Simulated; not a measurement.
## Single-point calculation of AlN

- system: AlN (P6₃mc, 4 atoms in the cell)
- method: DFT r2SCAN, scalar-relativistic, plane waves, PAW, no spin polarisation

The structure derives from an entry of the Crystallography Open Database. Figures and captions count atoms from 1; the log counts them from 0 in places.

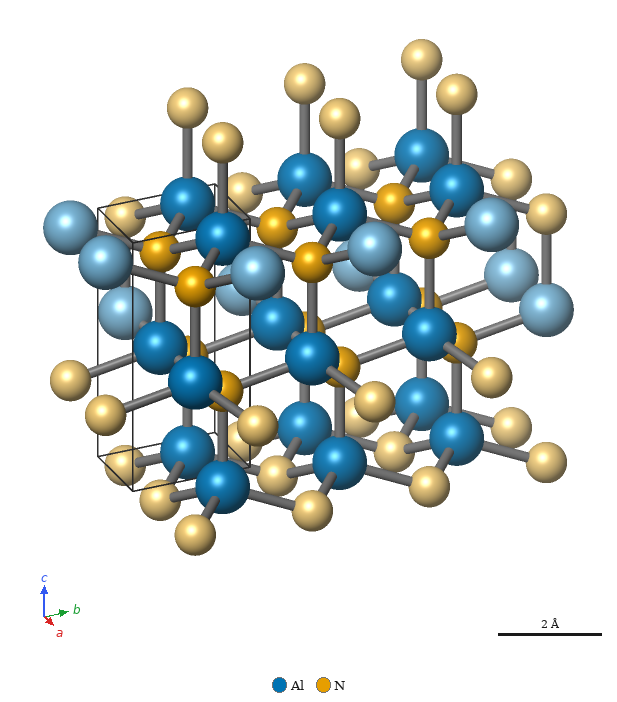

Figure 1. The structure (ball-and-stick view of the cell of the calculation, repeated 2 × 3 × 1, seen slightly off an axis; neighbours outside the cell are drawn fainter). An atom can appear more than once, as a periodic image.

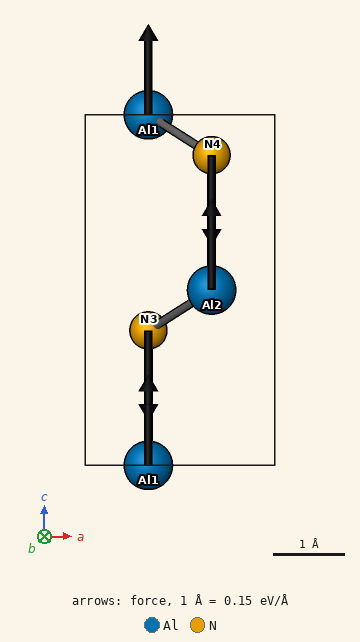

Figure 2. Forces on the atoms as black arrows (ball-and-stick view of the cell of the calculation, along the b axis; atoms are numbered from 1 in the order of the input). The largest act on Al1, Al2 (0.19 eV/Å); N3, N4 (0.19 eV/Å). The geometry is not a stationary point of this energy.

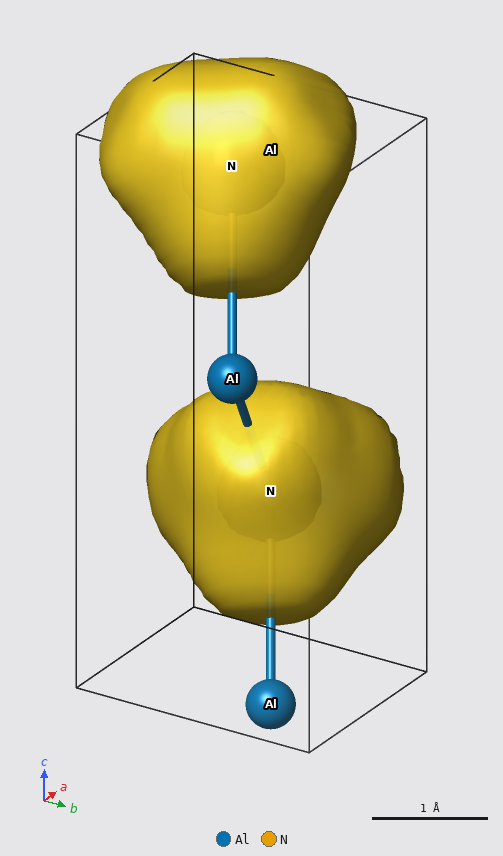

Figure 3. Isosurface of the ELF at 0.7 (yellow), seen at an oblique angle. Only the valence region is drawn (cores and ρ < 0.01 e/Å³ removed). Sticks mark near contacts. The outline is the cell set on symmetry axes. Profiles from the grid: Al–N (1.89 Å): the ELF is about 0.85 at the midpoint. The plotted fields are those of the smooth pseudo-waves, so they aren't physical inside the PAW spheres.

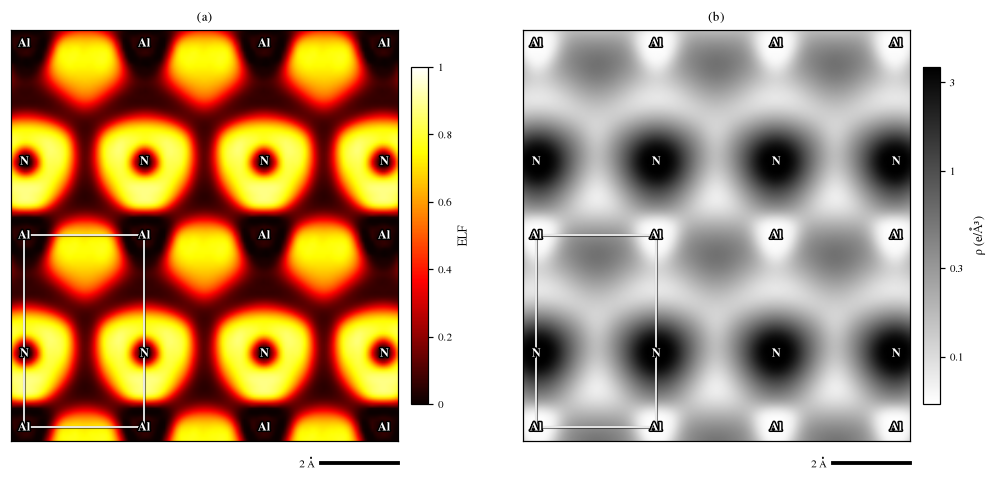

Figure 4. (a) electron localisation function; (b) valence charge density (pseudo) on the (010) plane of the conventional cell. Atoms in the plane: Al and N. Away from the nuclei the density in this plane falls to 0.07 e/Å³ at its lowest.

The input and output of the run follow.

The input:
```yaml
crystal:
  lattice:
    - [3.1110021516, 0.0, 0.0]
    - [-1.5555010758, 2.6942068945, 0.0]
    - [0.0, 0.0, 4.978]
  atoms:
    - { symbol: Al, position: [0.3333333333, 0.6666666667, 0.0] }
    - { symbol: Al, position: [0.6666666667, 0.3333333333, 0.5] }
    - { symbol: "N", position: [0.3333333333, 0.6666666667, 0.385] }
    - { symbol: "N", position: [0.6666666667, 0.3333333333, 0.885] }
basis:
  ecutwfc: 500
kpoints:
  mp_grid: { grid: [12, 12, 6] }
hamiltonian:
  xc: r2scan
scf:
  occupations: { method: gaussian, width: 0.05 }
output:
  forces: true
  stress: true
  eigenvalues: true
  write_density: true
  write_potential: true
  elf: true
  volumetric_format: npy
```

Launch command:
```bash
dft run input.yaml --threads 1 --pin off --max-ram 2560MiB --backend cpu --events-out ev --progress --plain --runs-dir out
```

The program's output:
```
Engine: dft, x86_64-unknown-linux-gnu
Pseudopotentials: kind: paw
Pseudopotential: Al, paw, valence charge 3, recommended cutoff 500 eV (meta_gga), Al.paw
Pseudopotential: N, paw, valence charge 5, recommended cutoff 500 eV (meta_gga), N.paw
Functional definition: r2SCAN
  parameter k0 = 0.174
  parameter k1 = 0.065
  parameter a1 = 4.9479
  exchange = r2scan_x(k0 = k0, k1 = k1, a1 = a1)
  correlation = r2scan_c
Crystal: 4 atoms, lattice volume = 41.724 Å³
Basis set: ecut = 500 eV, 1087 PW (Γ), exchange–correlation on 96×96×160 points (64 copies of the dense FFT grid, shifted against one another)
Bands: 12, of which v1, the nominal top of the filled ones, is band 8 counted from 1 (7 counted from 0)
Symmetry: 12 space group operations
Space group: P63mc (ITA 186), of the structure as read, at distance tolerance 3.5e-5 Å
k-points: 76 of 864 (time reversal used)
Non-local potential: Al, projectors of the file, l = 0: 2, l = 1: 2, l = 2: 1
Non-local potential: N, projectors of the file, l = 0: 2, l = 1: 2, l = 2: 1
PAW form: soft (Blöchl's): semilocal exchange-correlation on the pseudo side does not see the compensation charge
PAW frozen core: Al, regenerated for the run's functional (the file was generated under x = pbe(κ = 0.804, μ = 0.2195149727645171), c = pbe(β = 0.06672455060314922))
PAW frozen core: N, regenerated for the run's functional (the file was generated under x = pbe(κ = 0.804, μ = 0.2195149727645171), c = pbe(β = 0.06672455060314922))
PAW one-centre angular grid: Al, 302 points (default); XC on 160 Gauss nodes
PAW one-centre angular grid: N, 302 points (default); XC on 160 Gauss nodes
Initial density: superposition of atomic densities (neutral atoms: chi_scale 0, normalization atom), corrected by the library's trained network
Initial wavefunctions: pseudopotential atomic-orbital guess
Functional: x = r2scan, c = r2scan; τ floored in thin density (d = 2e-4 eV/Å³)
SCF iter   1: F=—  HF=-1856.825381 eV  |F-HF|=—  |Δ(HF+E_count)|=         —  Δρ=6.55e-3  dr2=1.76e-2  dr2_τ=3.12e-1  ethr=1.77e-3  ⟨swp⟩=5.7  Hψ=6031  notcnv=0
preconditioner: auto → none  [insulator: Δε(μ)=4.700 eV  Ē_g=14.213 eV  σ=0.050 eV  W_gap=1.00  n_scr=2 (ndim 8)  ℏωp=23.0 eV  f_vac=0.000  D(μ)=0.00/eV (n_scr^D=0)  ε∞_Penn≈3.6]
SCF iter   2: F=—  HF=-1856.967392 eV  |F-HF|=—  |Δ(HF+E_count)|=   1.42e-1  Δρ=4.51e-3  dr2=3.82e-3  dr2_τ=2.95e-4  ethr=1.10e-4  ⟨swp⟩=2.6  Hψ=2508  notcnv=0
SCF iter   3: F=—  HF=-1856.967068 eV  |F-HF|=—  |Δ(HF+E_count)|=   3.24e-4  Δρ=6.76e-4  dr2=1.41e-4  dr2_τ=5.90e-5  ethr=2.39e-5  ⟨swp⟩=1.1  Hψ=927  notcnv=0
SCF iter   4: F=—  HF=-1856.967055 eV  |F-HF|=—  |Δ(HF+E_count)|=   1.28e-5  Δρ=1.89e-4  dr2=1.57e-5  dr2_τ=9.20e-7  ethr=8.79e-7  ⟨swp⟩=2.1  Hψ=1434  notcnv=0
SCF iter   5: F=—  HF=-1856.967049 eV  |F-HF|=—  |Δ(HF+E_count)|=   5.79e-6  Δρ=4.51e-5  dr2=9.98e-7  dr2_τ=1.03e-7  ethr=9.82e-8  ⟨swp⟩=2.0  Hψ=1486  notcnv=0
SCF iter   6: F=—  HF=-1856.967049 eV  |F-HF|=—  |Δ(HF+E_count)|=   3.03e-8  Δρ=2.12e-5  dr2=2.22e-7  dr2_τ=4.25e-9  ethr=6.25e-10  ⟨swp⟩=9.1  Hψ=6854  notcnv=0
SCF iter   7: F=-1856.967049 eV  HF=-1856.967049 eV  |F-HF|=9.02e-9  |Δ(HF+E_count)|=   2.16e-8  Δρ=5.87e-6  dr2=1.70e-8  dr2_τ=3.84e-10  ethr=6.25e-10  ⟨swp⟩=7.0  Hψ=4688  notcnv=0
SCF 1 converged in 7 iterations: F = -1856.967049 eV  dr2 = 1.70e-8
  greatest PAW one-centre occupation: 0.794 electrons in one spin orbital (limit 2), on the N atom at site 3 (counted from 0), in its partial waves of l = 0
SCF converged after 7 iterations
Free energy (F): -1856.967049 eV
Harris-Foulkes:  -1856.967049 eV  (|F-HF|=9.02e-9)
Internal energy: -1856.967049 eV  (E = F + TS)
E sigma→0 (E₀):  -1856.967049 eV
Fermi energy:    9.361014 eV
--- Per-component energies (eV) ---
  E_band       = 22.786912
  E_kinetic    = 321.121069
  E_local      = -449.193484  (includes V_loc(G=0)·N_el)
  E_nonlocal   = 108.459806
  E_hartree    = 157.503326
  E_xc         = -197.750341
  E_vxc        = -238.395084  (∫ρ·V_xc dr)
  E_paw        = -1204.893428  (= ΣΔE_a)
  E_vpaw       = -47.012052  (= ΣTr[D̂ρ^β])
  E_aug_tail   = 0.000037  (compensation charges beyond the density's cutoff)
  E_vtau       = 12.802890  (kinetic-family band-sum trace: ∫τ·v_τ [+ j·A + Jᵃ·Aᵃ] dr)
  E_ewald      = -592.034687
  E_core_change = -0.179345  (= ΣΔE_core)
  E_smearing   = -0.000000  (= −TS)
  E_closure    = -0.000000  (closes the sum)
  Σ components = -1856.967049   (vs F -1856.967049, Δ=0.00e0)
--- Forces (eV/Å), atoms counted from 1 ---
  atom   1  Al     0.00000000    -0.00000000     0.19410772
  atom   2  Al     0.00000000     0.00000000     0.19410772
  atom   3  N      0.00000000     0.00000000    -0.19393204
  atom   4  N      0.00000000    -0.00000000    -0.19393204
  max |Σ_I F_I| component: 3.51e-4 eV/Å
--- Stress (GPa, compression-positive) ---
       -0.093665       0.000000       0.000000
       -0.000000      -0.093665       0.000000
        0.000000       0.000000      -1.621208
  P = ⅓ Tr σ = -0.6028 GPa (-6.028 kbar)
--- Band table (eV; the first three rows and the last of 76) ---
  k-point 0: bands = ["-9.0657", "-6.9551", "0.8664", "5.9854", "5.9854", "6.6522", "6.6522", "6.9622", "11.7598", "14.4007", "18.5283", "18.9129"]
  k-point 1: bands = ["-8.9590", "-7.1529", "1.2356", "6.0277", "6.0277", "6.3565", "6.6051", "6.6051", "12.2613", "14.4619", "18.3391", "18.8747"]
  k-point 2: bands = ["-8.6506", "-7.6306", "2.2160", "5.0377", "6.1449", "6.1449", "6.4782", "6.4782", "13.2560", "14.4974", "18.0392", "18.9194"]
  k-point 75: bands = ["-6.5706", "-6.5706", "2.0356", "2.0356", "2.9762", "2.9762", "6.1193", "6.1193", "15.0670", "15.0670", "15.5018", "15.5018"]
```

Summary:

| quantity | value |
| --- | --- |
| outcome | converged |
| space group (tolerance 0.01 Å) | P6₃mc (186) |
| electrons treated | 16 |
| free energy | −1856.9670 eV |
| Fermi energy | 9.361 eV |
| gap on the k-point mesh | 4.80 eV |
| pressure | −0.60 GPa |
| largest force (length of the vector) | 0.194 eV/Å |
| hardware | 1 thread of AMD EPYC (Zen 5), 32 GiB of memory available, shared host |
| wall time | 3.3 s |
| peak memory | 0.5 GiB |
